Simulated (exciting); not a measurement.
System: rocksalt MgSe, space group Fm-3m, 2 atoms in the primitive cell.

```xyz
2
Lattice="0.0000 2.7255 2.7255 2.7255 0.0000 2.7255 2.7255 2.7255 0.0000" Properties=species:S:1:pos:R:3 pbc="T T T"
Se    2.7255    2.7255    2.7255
Mg    0.0000    0.0000    0.0000
```

exciting sodium; PBE, all-electron LAPW+lo, shipped species files, valence relativity iora*, no spin polarisation, no spin-orbit coupling, 8×8×8 k mesh, Fermi-Dirac smearing of 0.01 eV.

What will the band structure look like? The path is Γ–X–W–K–Γ–L–U–W–L–K|U–X.

The bands leave a gap. The gap along this path is 1.82 eV and indirect, from the valence-band top at Γ to the conduction-band bottom at X; the smallest direct gap is 2.61 eV, at Γ. Three bands meet at the valence-band top at Γ: it is triply degenerate (spin aside). The top valence band spans 2.5 eV and the lowest conduction band 3.5 eV. The direct gaps are 3.60 eV at X, 2.61 eV at Γ and 4.49 eV at U.

Spin-orbit coupling is left out, which matters for Se. LDA, GGA and most meta-GGA functionals understate gaps.

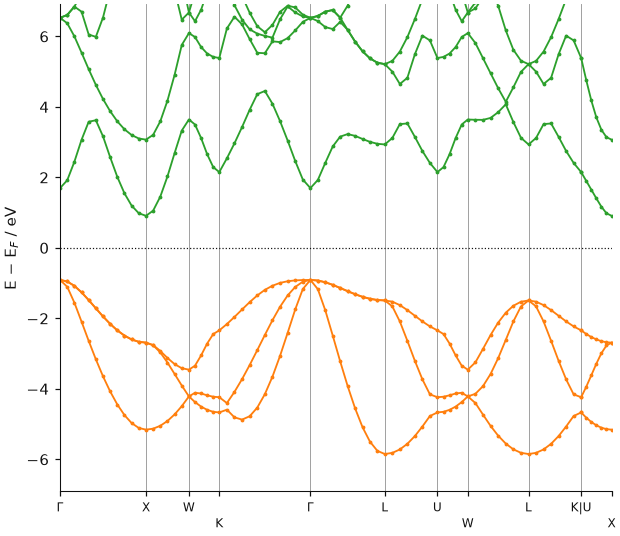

Band structure. Energies are counted from the Fermi level.

Timing: the PBE band structure behind this (2 atoms in its input) took 86 s (wall time) on one thread of Arm Neoverse V2. Command: `OMP_NUM_THREADS=1 exciting_smp`. The host was shared with other jobs.
